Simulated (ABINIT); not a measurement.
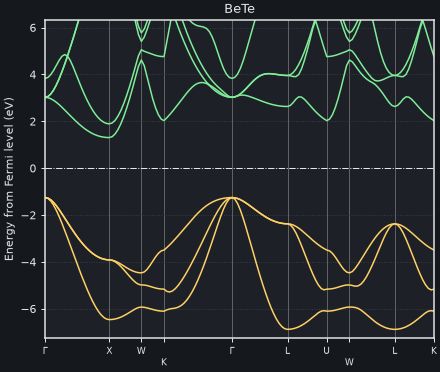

Band structure. Energies are counted from the Fermi level. The path runs straight from each named point to the next.

Input of the run:

```
# Datasets: ground state, then fixed potential
ndtset 2

# Pseudopotentials
pp_dirpath "./"
pseudos "Te.LDA_PW-JTH.xml, Be.LDA_PW-JTH.xml"

# Structure
acell 7.4027593915 7.4027593915 7.4027593915
rprim
     0.0000000000     0.7071067812     0.7071067812
     0.7071067812     0.0000000000     0.7071067812
     0.7071067812     0.7071067812     0.0000000000
ntypat 2
znucl 52 4
natom 2
typat 1 2
xred
     0.7500000000     0.7500000000     0.7500000000
     0.0000000000     0.0000000000     0.0000000000

# Plane-wave basis
ecut 625.861884 eV
pawecutdg 45.0

# Exchange and correlation
ixc -208012
usekden 1
pawxcdev 0

# Bands and occupations
occopt 3
tsmear 0.05 eV

# SCF cycle
nstep 100
diemix 0.3
optforces 0
optstress 0

# Output
iomode 3
prtwf 0
prteig 0
prtebands 0
enunit 1
prtden1 1
prtkden1 1
prtvha1 1
prtvclmb1 1
prtpot1 1

# Dataset 1
kptopt1 1
ngkpt1 8 8 8
nshiftk1 1
shiftk1 0.0 0.0 0.0
nband1 9
tolvrs1 1.0e-7

# Dataset 2: bands along G-X-W-K-G-L-U-W-L-K
iscf2 -2
getden2 1
getkden2 1
nband2 15
nbdbuf2 4
tolwfr2 1.0e-11
kptopt2 -9
ndivsm2 8
prteig2 1
kptbounds2
     0.0000000000     0.0000000000     0.0000000000
     0.5000000000     0.0000000000     0.5000000000
     0.5000000000     0.2500000000     0.7500000000
     0.3750000000     0.3750000000     0.7500000000
     0.0000000000     0.0000000000     0.0000000000
     0.5000000000     0.5000000000     0.5000000000
     0.6250000000     0.2500000000     0.6250000000
     0.5000000000     0.2500000000     0.7500000000
     0.5000000000     0.5000000000     0.5000000000
     0.3750000000     0.3750000000     0.7500000000
```

System: zincblende BeTe, space group F-43m, 2 atoms in the primitive cell.

Level of theory: TB-mBJ, JTH PAW LDA v2.0, no spin polarisation, no spin-orbit coupling, 8×8×8 k mesh, 626 eV cutoff, Fermi-Dirac smearing of 0.05 eV; code ABINIT 10.8.3 (patched build).

Q: Read off the fundamental gap and say whether it is direct.

A: The material is gapped. The gap along this path is 2.56 eV and indirect, from the valence-band top at Γ to the conduction-band bottom at X; the smallest direct gap is 4.28 eV, at Γ.

Q: How much do the top valence band and the lowest conduction band disperse along the path?

A: The top valence band spans 3.2 eV and the lowest conduction band 3.3 eV.

The constant c of TB-mBJ comes from the pseudo density here, which moves gaps by up to 0.3 eV between sets of potentials. The PAW data sets were made with another functional. Spin-orbit coupling is left out, which matters for Te.

The TB-mBJ band structure behind this (2 atoms in its input) needed 5.5 min of wall time on one thread of Arm Neoverse V1. Launch command: `abinit run.abi > log 2>&1`. The host was shared with other jobs, which can slow a run.
